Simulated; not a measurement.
## Single-point calculation of PtTe$_{2}$

PtTe$_{2}$ (slab, 6 atoms in the cell), computed with DFT PBE+D3(BJ), scalar-relativistic, plane waves, PAW, PAW set soft_1, no spin polarisation.

The structure derives from an entry of the Crystallography Open Database. Figures and captions count atoms from 1; the log counts them from 0 in places.

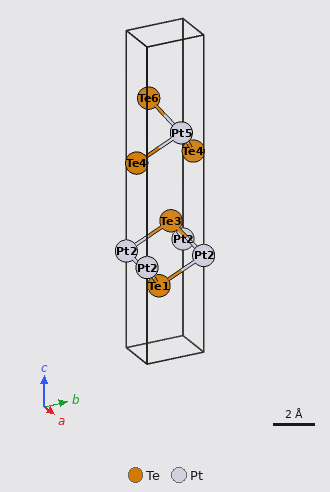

**Figure 1.** The input geometry (ball-and-stick view of the cell of the calculation, with the vacuum cut short, seen slightly off an axis; atoms are numbered from 1 in the order of the input). Near neighbours in the crystal (not all of them lie inside the picture): Te has 3 Pt at 2.69 Å; Pt has 6 Te at 2.69 Å.

### Input
```yaml
crystal:
  lattice:
    - [3.9734935151, 0.0, 0.0]
    - [-1.9867467576, 3.4411463259, 0.0]
    - [0.0, 0.0, 23.1334670746]
  atoms:
    - { symbol: Te, position: [0.6666666667, 0.3333333333, 0.1945233711] }
    - { symbol: Pt, position: [0.0, 0.0, 0.255403427] }
    - { symbol: Te, position: [0.3333333333, 0.6666666667, 0.3162834829] }
    - { symbol: Te, position: [0.5, 1.0, 0.4667148898] }
    - { symbol: Pt, position: [-0.1666666667, 0.6666666667, 0.5275949457] }
    - { symbol: Te, position: [0.1666666667, 1.3333333333, 0.5884750016] }
basis:
  ecutwfc: 420
kpoints:
  mp_grid: { grid: [9, 9, 1] }
hamiltonian:
  xc: pbe
  pseudopotentials: { kind: paw, paw: { folder: soft_1 } }
  dispersion: d3bj
scf:
  occupations: { method: gaussian, width: 0.05 }
output:
  forces: true
  eigenvalues: true
efield:
  axis: 3
  dipole_correction: true
  ramp_width: 0.04
```

Command:
```bash
dft run input.yaml --threads 1 --pin off --max-ram 3072MiB --backend cpu --events-out ev --progress --plain --runs-dir out
```

### What the program printed
```
Engine: dft, x86_64-unknown-linux-gnu
Pseudopotentials: kind: paw
Pseudopotential: Te, paw, valence charge 16, recommended cutoff 420 eV (normal), [file]
Pseudopotential: Pt, paw, valence charge 18, recommended cutoff 420 eV (normal), [file]
Functional definition: PBE
  parameter kappa = 0.804
  parameter beta = 0.06672455060314922
  exchange = pbe_x(kappa = kappa, mu = beta*pi^2/3)
  correlation = pbe_c(beta = beta)
Crystal: 6 atoms, lattice volume = 316.313 Å³
Basis set: ecut = 420 eV, 6269 PW (Γ), exchange–correlation on 54×54×320 points (8 copies of the dense FFT grid, shifted against one another)
Bands: 60, of which v1, the nominal top of the filled ones, is band 50 counted from 1 (49 counted from 0)
Symmetry: 2 space group operations
k-points: 25 of 81 (time reversal used)
Non-local potential: Te, projectors of the file, l = 0: 2, l = 1: 2, l = 2: 2, l = 3: 1
Non-local potential: Pt, projectors of the file, l = 0: 3, l = 1: 2, l = 2: 2, l = 3: 1
PAW form: soft (Blöchl's): semilocal exchange-correlation on the pseudo side does not see the compensation charge
PAW one-centre angular grid: Te, 590 points (default); XC on 64 Gauss nodes
PAW one-centre angular grid: Pt, 590 points (default); XC on 64 Gauss nodes
Initial density: superposition of atomic densities (neutral atoms: chi_scale 0, normalization atom)
Initial wavefunctions: pseudopotential atomic-orbital guess
Functional: x = pbe(κ = 0.804, μ = 0.2195149727645171), c = pbe(β = 0.06672455060314922)
SCF iter   1: F=—  HF=-52975.032272 eV  |F-HF|=—  |Δ(HF+E_count)|=         —  Δρ=3.97e-2  dr2=4.61e0  ethr=3.10e-3  p=-0.000 e·Å  D=-3.07e-6 V/Å  ΔV_dip=0.00 eV  dr2_dipole=1.91e-9  V_vac-E_F(+/−)=4.43/4.43 eV  ⟨swp⟩=10.3  Hψ=6705  notcnv=0  defer=11
efield: sawtooth ramp at fractional position 0.8715 (placed from the atoms, in the widest stretch of the axis that holds none; the zero of the levels goes with the place), width 0.0400; the density the first Hamiltonian is built on has a dipole p = -0.000 e·Å; the dipole correction subtracts the counter field D = -3.07e-6 V/Å, which shifts the + side's vacuum level by +0.00 eV against the − side's; the planar-averaged density in the ramp window peaks in size at 6.6e-6 e/Å³
preconditioner: auto → Resta (q_TF=auto, 2.252 Å⁻¹)  ε∞=3.7  [insulator: Δε(μ)=0.470 eV  Ē_g=8.424 eV  σ=0.050 eV  W_gap=1.00  n_scr=70 (ndim 8)  ℏωp=13.8 eV  f_vac=0.464  D(μ)=0.00/eV (n_scr^D=0)  ε∞_Penn≈3.7  vacuum switching on, ρ_ref=5.1e-3 e/Å³]
SCF iter   2: F=—  HF=-52974.432605 eV  |F-HF|=—  |Δ(HF+E_count)|=   6.00e-1  Δρ=1.60e-2  dr2=1.59e0  ethr=3.10e-3  p=-0.000 e·Å  D=-1.03e-5 V/Å  ΔV_dip=0.00 eV  dr2_dipole=2.59e-8  V_vac-E_F(+/−)=4.75/4.75 eV  ⟨swp⟩=3.0  Hψ=3162  notcnv=0  defer=130
preconditioner: auto → LDOS  [metal: Δε(μ)=0.024 eV  Ē_g=8.685 eV  σ=0.050 eV  W_gap=0.26  n_scr=70 (ndim 8)  ℏωp=13.8 eV  f_vac=0.466  D(μ)=2.81/eV (n_scr^D=8)  β→1.0]
SCF iter   3: F=—  HF=-52974.174895 eV  |F-HF|=—  |Δ(HF+E_count)|=   2.58e-1  Δρ=4.85e-3  dr2=4.85e-2  ethr=1.59e-3  p=-0.000 e·Å  D=-2.88e-5 V/Å  ΔV_dip=0.00 eV  dr2_dipole=1.83e-7  V_vac-E_F(+/−)=4.43/4.43 eV  ⟨swp⟩=2.8  Hψ=1988  notcnv=0  defer=120
SCF iter   4: F=—  HF=-52974.179454 eV  |F-HF|=—  |Δ(HF+E_count)|=   4.56e-3  Δρ=1.56e-3  dr2=1.62e-2  ethr=4.85e-5  p=0.000 e·Å  D=1.96e-5 V/Å  ΔV_dip=-0.00 eV  dr2_dipole=3.58e-7  V_vac-E_F(+/−)=4.32/4.33 eV  ⟨swp⟩=2.0  Hψ=2565  notcnv=0  defer=116
SCF iter   5: F=—  HF=-52974.175401 eV  |F-HF|=—  |Δ(HF+E_count)|=   4.05e-3  Δρ=3.95e-4  dr2=1.51e-3  ethr=1.62e-5  p=-0.000 e·Å  D=-2.45e-5 V/Å  ΔV_dip=0.00 eV  dr2_dipole=1.22e-7  V_vac-E_F(+/−)=4.27/4.27 eV  ⟨swp⟩=2.0  Hψ=2468  notcnv=0  defer=116
SCF iter   6: F=—  HF=-52974.175552 eV  |F-HF|=—  |Δ(HF+E_count)|=   1.50e-4  Δρ=1.56e-4  dr2=5.51e-4  ethr=1.51e-6  p=0.000 e·Å  D=1.17e-5 V/Å  ΔV_dip=-0.00 eV  dr2_dipole=5.86e-8  V_vac-E_F(+/−)=4.28/4.28 eV  ⟨swp⟩=2.0  Hψ=1807  notcnv=0  defer=116
SCF iter   7: F=—  HF=-52974.175542 eV  |F-HF|=—  |Δ(HF+E_count)|=   9.71e-6  Δρ=4.58e-5  dr2=1.18e-5  ethr=5.51e-7  p=-0.000 e·Å  D=-9.31e-7 V/Å  ΔV_dip=0.00 eV  dr2_dipole=1.95e-11  V_vac-E_F(+/−)=4.28/4.28 eV  ⟨swp⟩=2.0  Hψ=1565  notcnv=0  defer=116
SCF iter   8: F=—  HF=-52974.175600 eV  |F-HF|=—  |Δ(HF+E_count)|=   5.81e-5  Δρ=1.61e-5  dr2=1.31e-6  ethr=1.18e-8  p=-0.000 e·Å  D=-1.04e-6 V/Å  ΔV_dip=0.00 eV  dr2_dipole=3.25e-11  V_vac-E_F(+/−)=4.27/4.27 eV  ⟨swp⟩=3.3  Hψ=3090  notcnv=0  defer=116
SCF iter   9: F=-52974.175601 eV  HF=-52974.175601 eV  |F-HF|=8.51e-9  |Δ(HF+E_count)|=   6.82e-7  Δρ=3.80e-6  dr2=7.73e-8  ethr=1.00e-10  p=-0.000 e·Å  D=-1.15e-6 V/Å  ΔV_dip=0.00 eV  dr2_dipole=4.36e-14  V_vac-E_F(+/−)=4.27/4.27 eV  ⟨swp⟩=14.2  Hψ=8632  notcnv=0
SCF 1 converged in 9 iterations: F = -52974.175601 eV  dr2 = 7.73e-8
  greatest PAW one-centre occupation: 1.000 electrons in one spin orbital (limit 2), on the Pt atom at site 4 (counted from 0), in its partial waves of l = 0
```

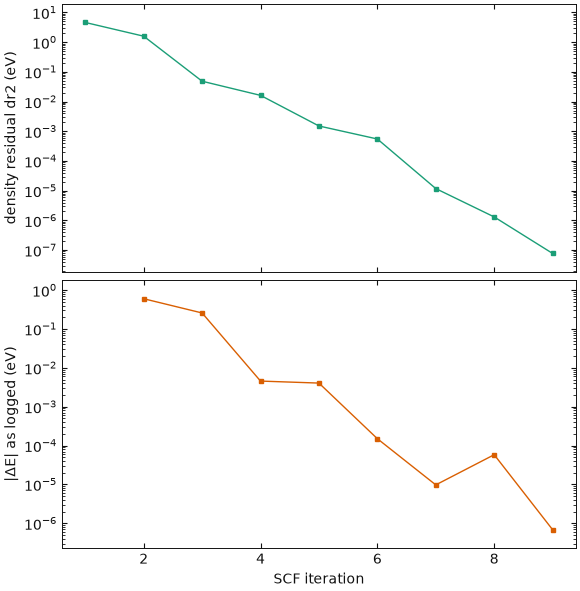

**Figure 2.** Convergence of the self-consistent field: density residual dr2 and size of the energy change against the SCF iteration. The residual falls at every step.

```
SCF converged after 9 iterations
Free energy (F): -52974.175601 eV
Harris-Foulkes:  -52974.175601 eV  (|F-HF|=8.51e-9)
Internal energy: -52974.175438 eV  (E = F + TS)
E sigma→0 (E₀):  -52974.175519 eV
Entropy (-TS):   -0.000163 eV (-0.027 meV/atom)
Fermi energy:    4.103148 eV
Dipole field:    D = -0.000001 V/Å  (p = -0.000002 e·Å, saw-weighted, corrected)
Work function:   Φ+ = 4.2749 eV   Φ− = 4.2749 eV
Levels:          The Fermi level and band energies are counted from a zero that moves with the ramp; work functions are not
--- Per-component energies (eV) ---
  E_band       = -2352.788757
  E_kinetic    = 1883.187593
  E_local      = -75047.753479  (includes V_loc(G=0)·N_el)
  E_nonlocal   = 668.865943
  E_hartree    = 36656.218594
  E_xc         = -955.012180
  E_vxc        = -951.027110  (∫ρ·V_xc dr)
  E_paw        = -37652.276338  (= ΣΔE_a)
  E_vpaw       = -2218.513304  (= ΣTr[D̂ρ^β])
  E_aug_tail   = 0.002515  (compensation charges beyond the density's cutoff)
  E_efield     = 0.000000  (sawtooth field / dipole correction)
  E_vefield    = 0.000000  (∫n·V_field dr)
  E_ewald      = 21475.032219
  E_disp       = -2.440304  (pairwise vdW)
  E_smearing   = -0.000163  (= −TS)
  E_closure    = -0.000000  (closes the sum)
  Σ components = -52974.175601   (vs F -52974.175601, Δ=0.00e0)
--- Forces (eV/Å), atoms counted from 1 ---
  atom   1  Te     0.00000000    -0.06132809    -0.00950243
  atom   2  Pt    -0.00000000     0.05962500     0.07844236
  atom   3  Te     0.00000000    -0.09425365    -0.03866091
  atom   4  Te    -0.00000000     0.09425439     0.03866180
  atom   5  Pt     0.00000000    -0.05962404    -0.07844010
  atom   6  Te    -0.00000000     0.06132863     0.00950032
  max |Σ_I F_I| component: 2.24e-6 eV/Å
--- Band table (eV; the first three rows and the last of 25) ---
  k-point 0: bands = ["-95.2247", "-95.2247", "-49.3850", "-49.3850", "-49.3796", "-49.3796", "-49.3464", "-49.3464", "-33.2914", "-33.2914", "-33.2881", "-33.2881", "-33.2725", "-33.2709", "-33.2699", "-33.2696", "-33.2630", "-33.2613", "-33.2501", "-33.2501", "-33.2491", "-33.2491", "-33.2181", "-33.2181", "-33.2154", "-33.2154", "-33.2048", "-33.2048", "-9.3334", "-9.2286", "-7.4604", "-7.2217", "-1.8547", "-1.4468", "-1.4388", "-1.4381", "-1.4375", "-1.3382", "0.2789", "0.2791", "0.2803", "0.2809", "1.3529", "1.8117", "2.4764", "3.6107", "3.6268", "3.6631", "3.7239", "3.7873", "5.9753", "5.9995", "6.0364", "6.0725", "7.5076", "7.6809", "7.9339", "8.2447", "8.5076", "9.3759"]
  k-point 1: bands = ["-95.2247", "-95.2247", "-49.3851", "-49.3851", "-49.3801", "-49.3801", "-49.3464", "-49.3464", "-33.2914", "-33.2914", "-33.2877", "-33.2876", "-33.2724", "-33.2709", "-33.2699", "-33.2697", "-33.2630", "-33.2612", "-33.2496", "-33.2496", "-33.2490", "-33.2490", "-33.2181", "-33.2181", "-33.2156", "-33.2156", "-33.2045", "-33.2045", "-9.1984", "-9.0927", "-7.4424", "-7.2186", "-1.7616", "-1.4784", "-1.4717", "-1.3843", "-1.3745", "-1.2096", "0.1527", "0.1604", "0.2203", "0.2249", "1.2341", "1.5280", "2.5910", "3.1597", "3.2610", "3.5044", "3.6135", "4.0185", "5.0847", "5.2869", "5.7646", "5.9036", "7.8143", "7.9956", "8.4552", "8.7522", "8.8962", "9.1956"]
  k-point 2: bands = ["-95.2247", "-95.2247", "-49.3854", "-49.3854", "-49.3812", "-49.3812", "-49.3463", "-49.3463", "-33.2915", "-33.2914", "-33.2864", "-33.2863", "-33.2722", "-33.2708", "-33.2698", "-33.2698", "-33.2628", "-33.2609", "-33.2489", "-33.2489", "-33.2484", "-33.2484", "-33.2180", "-33.2180", "-33.2161", "-33.2161", "-33.2038", "-33.2038", "-8.8169", "-8.7090", "-7.4025", "-7.2189", "-1.6926", "-1.4906", "-1.3190", "-1.2375", "-1.2234", "-0.9399", "-0.3503", "-0.3327", "0.1385", "0.1483", "0.9066", "0.9661", "2.2838", "2.6723", "3.0566", "3.1039", "3.1714", "3.3960", "4.2769", "4.8966", "5.5393", "5.7396", "7.6549", "7.9973", "8.3563", "8.4830", "9.5755", "9.7717"]
  k-point 24: bands = ["-95.2247", "-95.2247", "-49.3880", "-49.3880", "-49.3810", "-49.3810", "-49.3462", "-49.3462", "-33.2891", "-33.2890", "-33.2873", "-33.2872", "-33.2722", "-33.2716", "-33.2706", "-33.2693", "-33.2611", "-33.2594", "-33.2491", "-33.2491", "-33.2459", "-33.2459", "-33.2190", "-33.2190", "-33.2155", "-33.2155", "-33.2029", "-33.2028", "-8.0136", "-7.8882", "-7.3711", "-7.2379", "-1.7655", "-1.7014", "-1.5042", "-1.3134", "-0.9702", "-0.8497", "-0.4343", "-0.3124", "-0.3025", "-0.2277", "0.7270", "0.7549", "1.4409", "1.5794", "1.5941", "1.8719", "2.6322", "3.1860", "4.2252", "4.4564", "5.3063", "5.3919", "7.8454", "8.4128", "8.8755", "9.2140", "9.9192", "10.3941"]
```

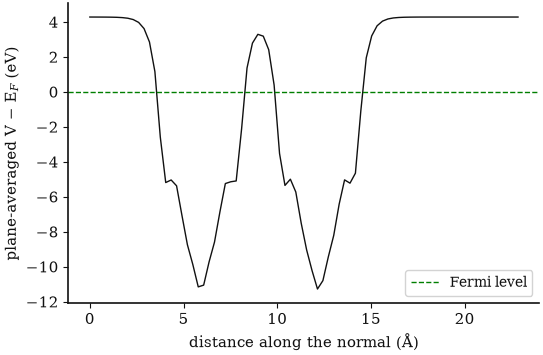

**Figure 3.** Plane average of the electrostatic potential energy of an electron across the cell, from the Fermi level. The vacuum level lies 4.27 eV above the Fermi level.

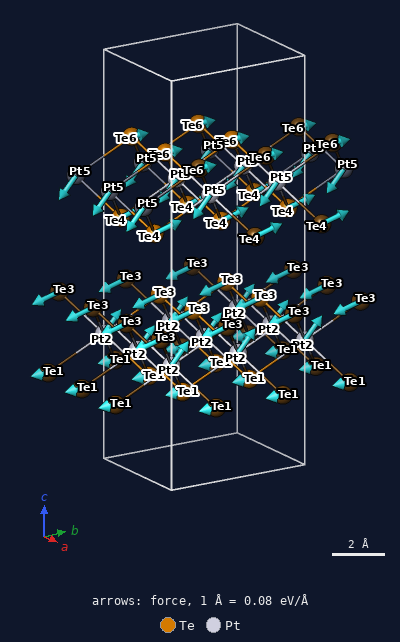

**Figure 4.** Forces on the atoms as teal arrows (ball-and-stick view of the 2 × 2 repeat of the cell, with the vacuum cut short, seen slightly off an axis; neighbours outside the cell are drawn fainter; atoms are numbered from 1 in the order of the input). The largest act on Te3, Te4 (0.10 eV/Å); Pt2, Pt5 (0.10 eV/Å); Te1, Te6 (0.06 eV/Å). The geometry is not a stationary point of this energy.

### Key numbers

- outcome: converged
- electrons treated: 100
- free energy: −52974.1756 eV
- work function, top face: 4.27 eV
- work function, bottom face: 4.27 eV
- Fermi energy: 4.103 eV
- gap on the k-point mesh: 0.18 eV
- work function (upper face): 4.27 eV
- largest force (length of the vector): 0.102 eV/Å
- hardware: 1 thread of Intel Xeon (Granite Rapids), 32 GiB of memory available, shared host
- wall time: 22 s
- peak memory: 0.7 GiB

### Notes

Spin–orbit coupling is left out, which matters for Pt.
